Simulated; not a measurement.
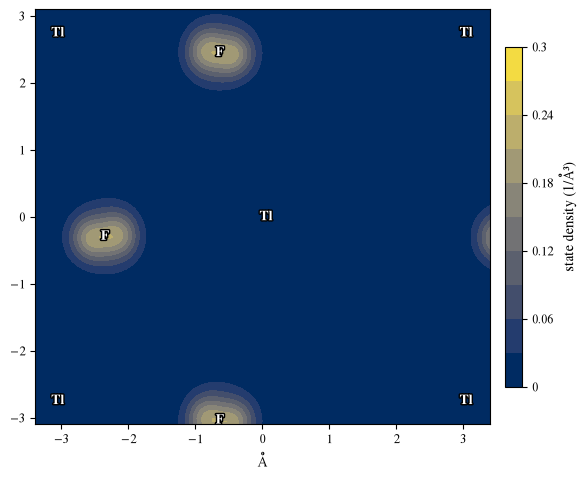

TlF. Density of the Kohn–Sham states from −0.6 to 0.0 eV about the valence-band maximum (the top of the valence band), scaled to one electron a cell: a map on the (001) plane of the conventional cell.

Space group Pbcm. Spin-orbit coupling, left out here, splits and shifts the levels of such heavy elements, by tenths of an eV up to several eV.

Computed with an electronic-structure code, DFT r2SCAN, scalar-relativistic, plane waves, PAW.

Core electrons are frozen (PAW), so the fields are smoothed inside the atomic spheres.

Input file:

```
crystal:
  lattice:
    - [6.09556, 0.0, 0.0]
    - [0.0, 5.4886, 0.0]
    - [0.0, 0.0, 5.183]
  atoms:
    - { symbol: Tl, position: [0.255, 0.0096, 0.25] }
    - { symbol: Tl, position: [0.745, 0.9904, 0.75] }
    - { symbol: Tl, position: [0.255, 0.4904, 0.75] }
    - { symbol: Tl, position: [0.745, 0.5096, 0.25] }
    - { symbol: F, position: [0.8593, 0.0628, 0.25] }
    - { symbol: F, position: [0.1407, 0.9372, 0.75] }
    - { symbol: F, position: [0.8593, 0.4372, 0.75] }
    - { symbol: F, position: [0.1407, 0.5628, 0.25] }
basis:
  ecutwfc: 500
  fft_grid_basis: typed
kpoints:
  mp_grid: { grid: [4, 6, 6] }
hamiltonian:
  xc: r2scan
  pseudopotentials: { kind: paw }
scf:
  occupations: { method: gaussian, width: 0.05 }
  n_extra_bands: 8
output:
  forces: true
  stress: false
  eigenvalues: true
  bader: false
  write_density: false
  volumetric_format: npy
  band_densities:
    - { e_range: [-2.31, -1.7] }
    - { e_range: [1.7, 2.31] }
    - { e_range: [-6.91, -5.17] }
    - { e_range: [-5.17, -3.44] }
    - { e_range: [-6.92, -1.68] }
    - { e_range: [-11.12, -10.64] }
    - { e_range: [-23.92, -23.67] }
  dos:
    e_range: [-30, 8]
    de: 0.02
    method: { smearing: { sigma: 0.03, scheme: gaussian } }
    projected: { site_lists: { F: [F], Tl: [Tl] } }
checkpoint:
  read: start.run
  write: ck
  compress: false
  write_wavefunctions: false
  write_every: 100000
```

Command:

```sh
dft run input.yaml --threads 2 --pin off --max-ram 4096MiB --backend cpu --events-out ev --progress --plain --runs-dir out
```

The picture shows the conventional cell (a = 6.10 Å, b = 5.49 Å, c = 5.18 Å, α = 90.00°, β = 90.00°, γ = 90.00°).

> Which atoms and orbitals make up these states?

Projected on a minimal set of atomic orbitals (Löwdin), they are Tl 6s (50 %) and F 2p (40 %).
- In space (atomic cells sized by Bader volumes) the density divides as Tl about 60 % and F about 40 %.
- It nearly vanishes midway along the shortest F–Tl contact.

Cost of the run: 44 s on 2 threads of Arm Neoverse N1, on a shared host, peak memory 0.92 GiB.
